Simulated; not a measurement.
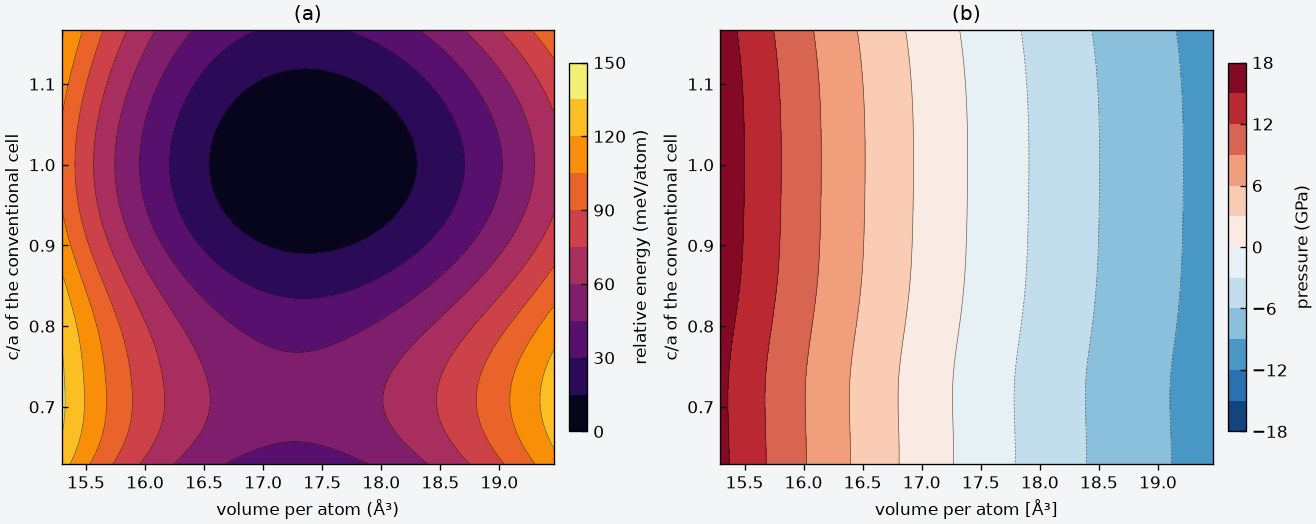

Ti (Fm-3m, No. 225; 1 atom in the cell). The energy is mapped over volume and the cell's shape. First axis: volume per atom. Second axis: c/a of the conventional cell. Nothing is relaxed (symmetry fixes all fractional coordinates). Grid: 7 × 9 points. Points are written as (first, second). Energies are in meV/atom, from the lowest grid point. Theory: DFT PBE, scalar-relativistic, plane waves, PAW. Settings: cutoff 520 eV, k-mesh 20×20×20, gaussian smearing 0.15 eV, no spin polarisation.

Panel (a) is the energy and panel (b) the computed pressure on the same grid.

In the figure: filled contours. Between grid points the surface is interpolated.

How does the pressure vary over the map, and what is it at the lowest grid point?

Answer. It runs from −10.3 GPa at (19.46 Å³, 0.680) to 17.1 GPa at (15.29 Å³, 1.000) [fcc]. At the lowest grid point, (17.38 Å³, 1.000) [fcc], it is 0.1 GPa. The pressure is minus the slope of the energy with volume, so it vanishes at the true minimum, which need not be a grid point.

PAW datasets: the set soft_1.

Cost: the run behind this took 15 min of wall time on one thread of Arm Neoverse N1. Launch command: `dft run input.yaml --threads 1 --pin off --max-ram 2048MiB --backend cpu --events-out ev --progress --plain --runs-dir out`. The host was shared with other jobs. The program was a development build.
